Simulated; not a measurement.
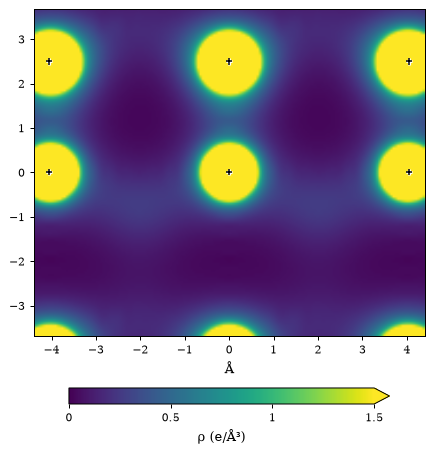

The valence pseudo-density on a plane through atoms (crosses mark nuclei in the plane).

Theory: DFT, PBE, PAW with the program's default frozen-core files, scalar-relativistic.

Candidates:
A. GaAs, a = 4.05 Å, b = 4.05 Å, c = 6.67 Å, α = 90.00°, β = 90.00°, γ = 120.00°. Space group P6₃mc.
B. BeS, a = 4.78 Å, b = 4.78 Å, c = 4.78 Å, α = 90.00°, β = 90.00°, γ = 90.00°. Space group F-43m; computed pressure about 6 GPa in this cell.
C. Cd, a = 6.62 Å, b = 6.62 Å, c = 6.62 Å, α = 90.00°, β = 90.00°, γ = 90.00°. Space group Fd-3m.

### Which system is this?

Candidate A: GaAs on the (010) plane of the conventional cell, which holds Ga and As. Ga–As (2.50 Å): ρ is about 0.45 e/Å³ halfway.

Timing: 3 timed runs behind this (inputs of 2 to 4 atoms) needed 1.4 to 88 s of wall time each, on one thread of various Arm Neoverse and Intel Xeon processors. The hosts were shared, and the program was a development build.
